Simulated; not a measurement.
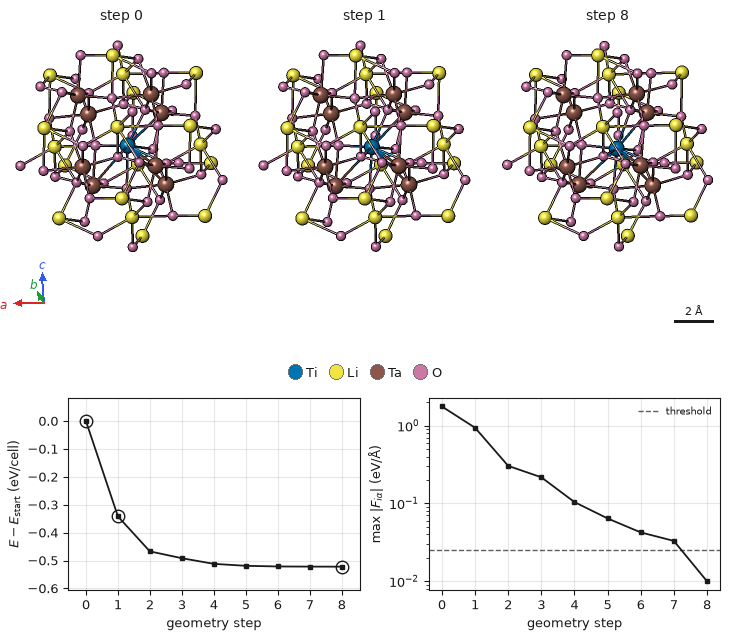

Frames of a relaxation of a defect cell of composition Li$_{7}$Ta$_{8}$TiO$_{24}$, marked on the history of the run. Style: ball-and-stick. Shown: the atoms within 5.8 Å of the atom that moves most (axes of the cell of the calculation (origin shifted)), from a free direction.

Case: Ti on a Li site (a), charge +0, atoms relaxed at the host's cell.

Method: DFT PBE, scalar-relativistic, plane waves, PAW. Set-up: plane-wave cutoff 420 eV; k-point mesh 2 × 2 × 2; occupations gaussian; smearing width 0.01 eV; mesh shifted by (0.5, 0.5, 0.5); collinear spin; atoms relaxed in a fixed cell; force threshold 0.025 eV/Å; at most 45 steps.

### What happens along the run?

The atom that moves furthest is the Ti atom (0.25 Å along [−1 −1 −1]). By element the largest moves are Ti 0.25 Å, O 0.09 Å, Ta 0.08 Å, Li 0.05 Å. The cell stays as it was. Near-neighbour distances that change, for instance: Ta–Ti 3.033 → 2.862 Å, O–Ti 2.307 → 2.138 Å, O–Ta 2.091 → 2.005 Å, Li–O 2.307 → 2.386 Å. Bond angles that change, for instance: Ti–O–Li 120.0° → 125.5°, Ti–O–Ta 95.6° → 91.3°, Ta–O–Ta 141.6° → 137.5°. After 8 geometry steps the energy has fallen by 0.522 eV per cell of the calculation. Largest force component: 1.8 eV/Å at the start, 0.01 eV/Å at the end. Cost: 110 s on 4 threads of Intel(R) Xeon(R) Platinum 8488C (Sapphire Rapids) (shared host), peak memory 1.9 GiB. From step 0 to 1: the Ti atom moves most (0.10 Å), energy −0.342 eV per cell of the calculation. From step 1 to 8: the Ti atom moves most (0.14 Å), energy −0.180 eV per cell of the calculation.

```csv
step,"E − E(0), meV/atom","largest force component, eV/Å"
0,0.00,1.7654
1,-8.54,0.9411
2,-11.68,0.3041
3,-12.29,0.2171
4,-12.80,0.1042
5,-12.97,0.0642
6,-13.03,0.0424
7,-13.05,0.0330
8,-13.05,0.0100
```

Limits of the set-up: the periodic images lie only 7.6 Å apart, so the values are limited by the cell's size.
